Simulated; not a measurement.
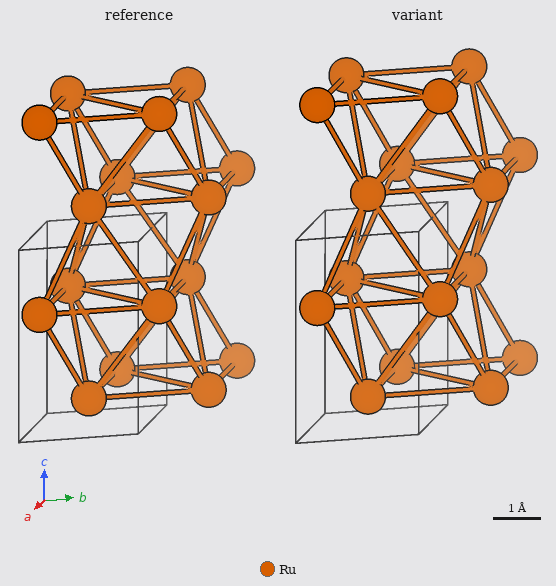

Left: a symmetric starting cell of Ru. Right: the same structure after one change, at the same scale. Style: ball-and-stick. Shown: the cell of the calculation, repeated 2 × 2 × 2 with one cell outlined, slightly off an axis.

The calculation used an electronic-structure code, DFT PBE, scalar-relativistic, plane waves, PAW. Set-up: plane-wave cutoff 420 eV; k-point mesh 18 × 18 × 10; occupations gaussian; smearing width 0.1 eV; no spin polarisation.

**What distinguishes the right structure from the left one?**

The cell is strained by +5.5 % along c and +2.5 % across it (volume +10.9 %), the atoms keeping their fractional coordinates. No relaxation follows. The starting cell wasn't computed here and needn't be at equilibrium, so the pressure needn't be due to the change alone.

**How do the computed properties respond?**

The pressure is −22.5 GPa (not all of it need come from the change, since the unchanged cell can be under pressure at this level too). The principal stresses (compression positive) are −29.9 GPa along c and −18.8 GPa across it. All forces vanish by symmetry. Among the bonded contacts that change: Ru–Ru 2.650 → 2.770 Å, Ru–Ru 2.706 → 2.774 Å. The space group stays P6_3/mmc (No. 194).

The PBE single point behind this (2 atoms in its input) needed 8.3 s (wall time) on one thread (processor not recorded). The command was `dft run input.yaml --threads 1 --pin off --max-ram 1331MiB --backend cpu --events-out ev --progress --plain --runs-dir out`. The program was a development build.
